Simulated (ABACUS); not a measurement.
## Ta: 7 runs along one coordinate

System: Ta (Fm-3m, 1 atom in the cell).
Method: Kohn-Sham DFT of a periodic cell, PBE, PseudoDojo NC SR 0.4.1 PBE standard, no spin polarisation (ABACUS 3.10.1).

The 7 runs differ only in the geometry, by an even scaling of the cell at fixed fractional positions. The structure derives from an entry of the Crystallography Open Database.

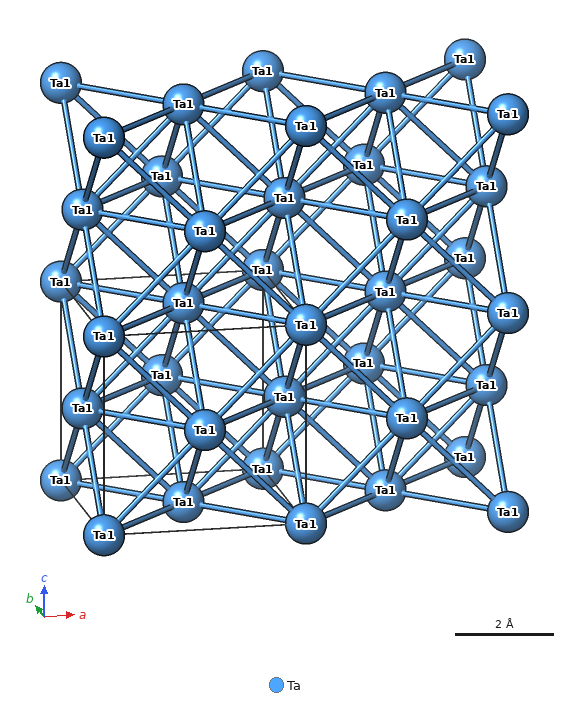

Figure 1. The structure of run 4 (ball-and-stick view of the cell 4 times as large as that of the calculation, set on its symmetry axes, repeated 2 × 1 × 2, seen slightly off an axis; atoms are numbered from 1 in the order of the input).

## The input of run 4
```
INPUT_PARAMETERS
suffix              Ta
calculation         scf
basis_type          lcao
pseudo_dir          ./
orbital_dir         ./
symmetry            1
dft_functional      pbe
ecutwfc             100
pseudo_rcut         10
nspin               1
nbands              11
ks_solver           genelpa
smearing_method     fd
smearing_sigma      0.00367493
scf_thr             1e-07
scf_nmax            100
mixing_type         broyden
mixing_beta         0.7
cal_force           1
cal_stress          1
out_mul             1
```

## File STRU of run 4
```
ATOMIC_SPECIES
Ta 180.9479 Ta.upf

NUMERICAL_ORBITAL
Ta_confined-atom_7au_3s2p2d1f.orb

LATTICE_CONSTANT
1.8897261246

LATTICE_VECTORS
0.0000000000 2.1100000000 2.1100000000
2.1100000000 0.0000000000 2.1100000000
2.1100000000 2.1100000000 0.0000000000

ATOMIC_POSITIONS
Direct

Ta
0.0
1
0.0000000000 0.0000000000 0.0000000000 1 1 1
```

## File KPT of run 4
```
K_POINTS
0
Gamma
11 11 11 0 0 0
```

Command:
```bash
OMP_NUM_THREADS=1 mpirun -np 4 abacus > log
```

Run 5 differs from it as follows:
```diff
-0.0000000000 2.1100000000 2.1100000000
-2.1100000000 0.0000000000 2.1100000000
-2.1100000000 2.1100000000 0.0000000000
+0.0000000000 2.1239739172 2.1239739172
+2.1239739172 0.0000000000 2.1239739172
+2.1239739172 2.1239739172 0.0000000000
```

## Results, with one run withheld

```csv
run,volume per atom (Å³),"free energy per atom, from the lowest run given (meV)",pressure (GPa)
1,17.661,52.28,14.41
2,18.036,24.24,9.55
3,18.412,7.13,5.10
4,18.788,0.00,1.03
5,19.164,?,?
6,19.539,12.45,−6.11
7,19.915,30.44,−9.21
```

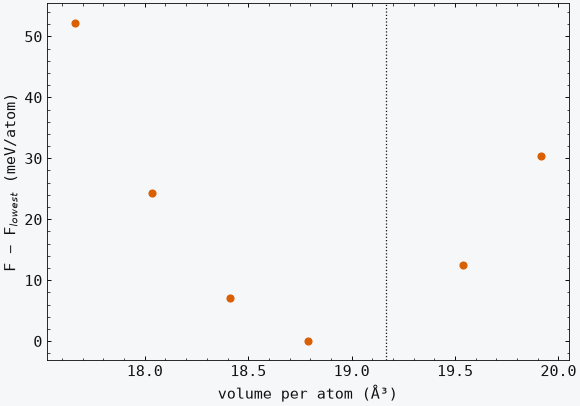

Figure 2. Free energy per atom of the runs given; the dotted line marks run 5.

What should run 5 give?

A cubic polynomial in V^(−2/3) (the Birch–Murnaghan form), fitted to the 6 runs given, misses them by at most 0.02 meV per atom. With x = V^(−2/3) − 0.14195 Å⁻², it reads F = 0.85165 + 2413.2 x + 1.2692e+06 x² − 1.8047e+06 x³ (meV per atom). At run 5 it gives 2.07 meV per atom, and the run itself gives 2.02. The slope of the fit gives a pressure −dF/dV of −2.71 GPa there, and the run prints −2.70 GPa. The fit has its minimum at 18.887 Å³ per atom, where V d²F/dV² gives 191 GPa: the bulk modulus at this level, since symmetry fixes the shape and the positions.

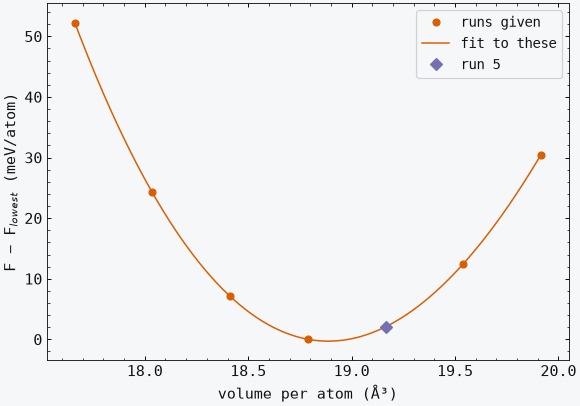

Figure 3. The fit and the withheld run.

## Some lines of the output (run 5)
```
[...]
                          Volume (Bohr^3) = 129.323
                             Volume (A^3) = 19.1636
 E_Fermi        1.3136161728         17.8726649356
 E_Fermi        1.2937150712         17.6018965569
 E_Fermi        1.2922553237         17.5820356731
 E_Fermi        1.2922851781         17.5824418627
 E_Fermi        1.2922811061         17.5823864601
 E_Fermi        1.2922837534         17.5824224789
 E_KS(sigma->0) -130.1856563254      -1771.2667238954
 E_Fermi        1.2922834284         17.5824180568
 final etot is -1771.2724977 eV
 EFERMI = 17.582418057 eV
 TOTAL-PRESSURE: -26.983132 KBAR
 !FINAL_ETOT_IS -1771.2724976934198367 eV
```

Notes: Points of doubt noted for this run: home made orbitals. Spin–orbit coupling is left out, which matters for Ta.

Wall times: PBE single point, 3.1 s; PBE equation of state (6 runs), 3 to 3.5 s each. They ran on 4 MPI ranks of AMD EPYC 7B13 (Zen 3). The times give a sense of scale, and aren't a controlled comparison. The hosts were shared, so the times are rough.
